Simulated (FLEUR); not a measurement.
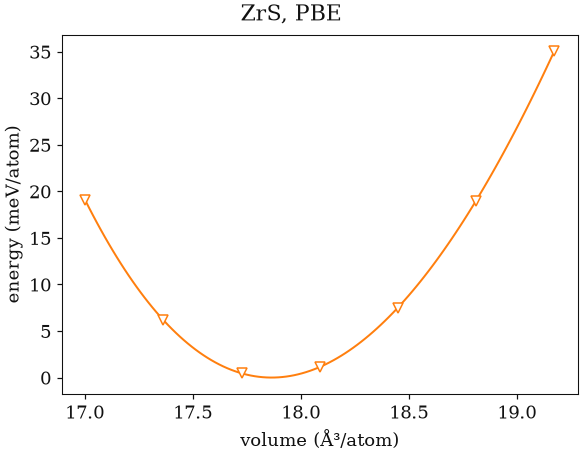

Plotted: energy against volume for ZrS, space group Fm-3m (No. 225).

Structure:
```xyz
2
Lattice="0.0000 2.6250 2.6250 2.6250 0.0000 2.6250 2.6250 2.6250 0.0000" Properties=species:S:1:pos:R:3 pbc="T T T"
Zr    0.0000    0.0000    0.0000
S     2.6250    2.6250    2.6250
```

Calculation (FLEUR MaX-R8.1 (later development tree)): all-electron LAPW DFT, no spin polarisation; energies at scaled volumes of the given cell, shape and fractions fixed, counted from the fit's minimum, third-order Birch-Murnaghan fit. Level: PBE.

```csv
setting,value
k mesh,9×9×9
occupations,Fermi–Dirac
smearing width,0.05 eV
potentials,all electron
program settings,"basis FLAPW, kmax 4.35 1/bohr"
```

This calculation gives: equilibrium volume 17.86 Å³/atom and bulk modulus 134 GPa.

Now Zr is replaced by Cd on all its sites, which gives CdS in the same structure. The second calculation uses k mesh 8×8×8. How do these quantities change?

The equilibrium volume rises from 17.86 to 20.75 Å³/atom (+16 %) and the bulk modulus falls from 134 to 72 GPa (−46 %).

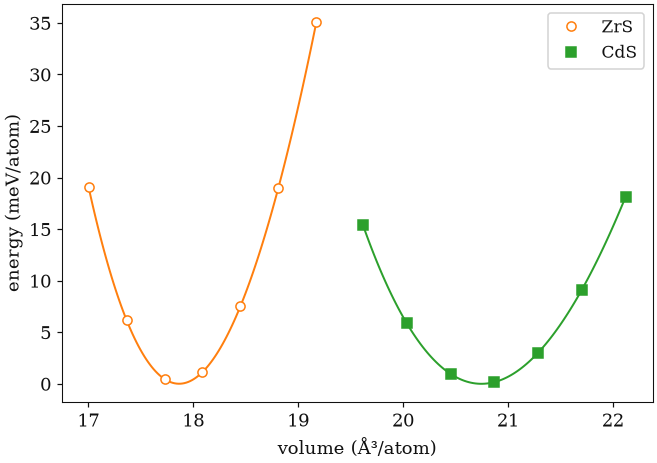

The two results together.

V0 and the bulk modulus come from third-order Birch–Murnaghan fits.
